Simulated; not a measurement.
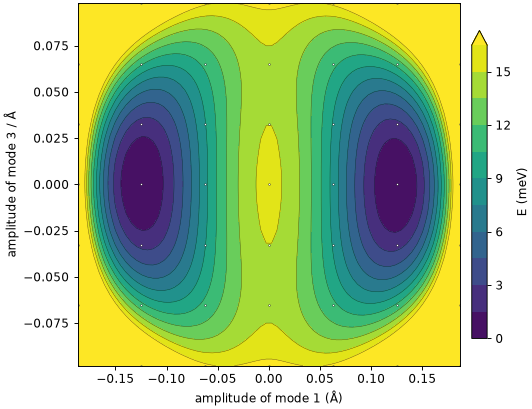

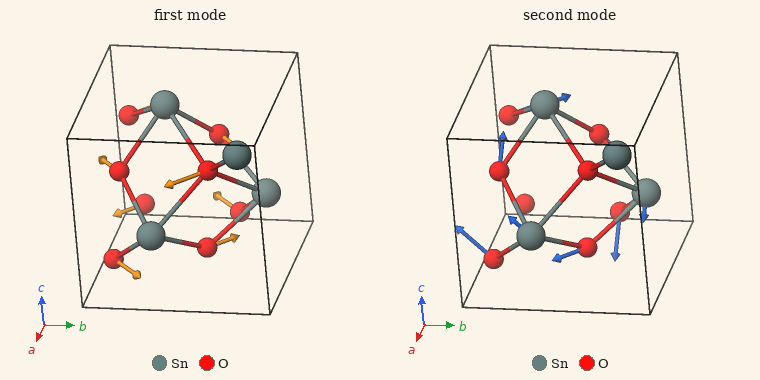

Energy landscape of SnO2 (R3m, No. 160; 12 atoms in the cell). The energy is mapped over two normal modes frozen in (zone-centre modes of the 12-atom cell of this scan). Coordinates scanned: (1) amplitude of mode 1 (109i cm⁻¹), largest displacement; (2) amplitude of mode 3 (40i cm⁻¹), largest displacement. Nothing is relaxed (the cell and all other modes fixed). Grid: 7 × 7 points; 25 points were computed and 24 follow by symmetry. Points are written as (first, second). All energies are given in meV per cell relative to the lowest grid point. Level of theory: DFT LDA+D3(BJ), scalar-relativistic, plane waves, PAW. Settings: cutoff 520 eV, k-mesh 6×6×6, gaussian smearing 0.05 eV, no spin polarisation.

Drawn: filled contours, dots at the grid points, one colour for all values above the top of the scale. Between grid points the surface is interpolated. The second picture is the reference structure; its two panels give the patterns of the first and the second mode as arrows.

Q: Describe this landscape.

A: The lowest grid point is at (−0.125 Å, 0.000 Å); the map holds 2 wells of about this depth. The reference structure, at (0.000 Å, 0.000 Å), is a maximum of this map. No other kind of well shows on this grid. Relaxing all atoms from the lowest point lowers the energy by a further 1186.8 meV. The highest grid point, (−0.187 Å, −0.098 Å), lies 81.1 meV above the lowest. On the interpolated surface the easiest way out of the lowest well to a well of about the same depth near (0.125 Å, 0.000 Å) passes a barrier of about 15 meV. The reference (R3m) is not the lowest structure on this map: a distortion lowers the energy (space group P1 at the lowest grid point). The gap on the k-mesh is 1.0 eV at the lowest point and runs from 0.9 to 1.0 eV over the map.

The values on the grid:

| second ↓, first → | −0.187 | −0.125 | −0.062 | 0.000 | 0.062 | 0.125 | 0.187 |
| --- | --- | --- | --- | --- | --- | --- | --- |
| 0.098 | 80.3 | 27.3 | 16.8 | 17.0 | 16.8 | 27.5 | 81.1 |
| 0.065 | 47.3 | 10.8 | 10.9 | 14.7 | 10.9 | 11.0 | 48.2 |
| 0.033 | 29.2 | 2.5 | 8.9 | 15.0 | 8.9 | 2.6 | 29.7 |
| 0.000 | 23.6 | 0.0 | 8.5 | 15.3 | 8.5 | 0.0 | 23.6 |
| −0.033 | 29.7 | 2.6 | 8.9 | 15.0 | 8.9 | 2.5 | 29.2 |
| −0.065 | 48.2 | 11.0 | 10.9 | 14.7 | 10.9 | 10.8 | 47.3 |
| −0.098 | 81.1 | 27.5 | 16.8 | 17.0 | 16.8 | 27.3 | 80.3 |

Each point was launched as `dft run input.yaml --threads 4 --pin off --max-ram 8192MiB --backend cpu --events-out ev --progress --plain --runs-dir out`. Time for the 25 points that were run: 15 min on 4 threads of Arm Neoverse V1, on a shared host.

PAW datasets: the set soft_1.
